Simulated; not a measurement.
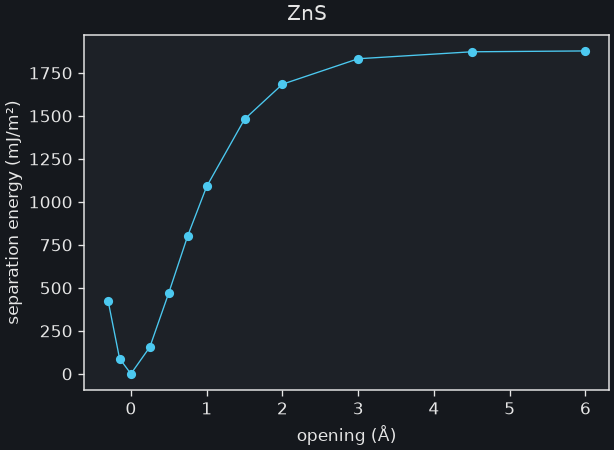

The plot gives the computed separation energy against opening for ZnS, space group F-43m (No. 216).

Starting cell:
```
CELL_PARAMETERS angstrom
5.38903 0.00000 0.00000
0.00000 2.69451 -2.69451
0.00000 8.08354 8.08354
ATOMIC_POSITIONS crystal
Zn 0.00000 0.00000 0.24998
Zn 0.50000 0.50000 0.41665
Zn 0.00000 0.00000 0.58332
Zn 0.50000 0.50000 0.74998
Zn 0.00000 0.00000 0.91665
Zn 0.50000 0.50000 0.08332
S 0.75000 0.00000 0.41665
S 0.25000 0.50000 0.58332
S 0.75000 0.00000 0.74998
S 0.25000 0.50000 0.91665
S 0.75000 0.00000 0.08332
S 0.25000 0.50000 0.24998
```

Calculation: rigid opening of a crystal across a plane by lengthening cell vector c along the normal, one cut a cell, unrelaxed, by plane-wave density functional theory with PAW datasets, free energies less that of the undisturbed cell; scalar-relativistic. Level: r2SCAN, no spin polarisation.

wave cutoff 500 eV; k mesh 4×6×2; occupations Gaussian; smearing width 0.05 eV; k shift (0, 0, 0) (mesh steps); start relaxed; height of the cut 0 (fraction of cell vector c).

### What work of separation does the curve reach?

The energy levels off at about 1880 mJ/m², the work of separating the two rigid halves, or 939 mJ/m² for each new face on average.

### Is the given structure stable along this path?

Yes: the energy rises on both sides of the starting structure, which is therefore a minimum along this path.

### What does the calculation give for the greatest sampled traction?

13.6 GPa.

### What does the calculation give for the opening at greatest traction?

0.5 Å.

Run times: 12 of the runs behind this (r2SCAN single point; inputs of 12 atoms) needed 32 to 49 s of wall time each (median 36 s), on 2 threads of Intel Xeon Platinum 8259CL (Skylake/Cascade Lake). Launch command: `dft run input.yaml --threads 2 --pin off --max-ram 5120MiB --backend cpu --events-out ev --progress --plain --runs-dir out`. The hosts were shared with other jobs. The program was a development build.
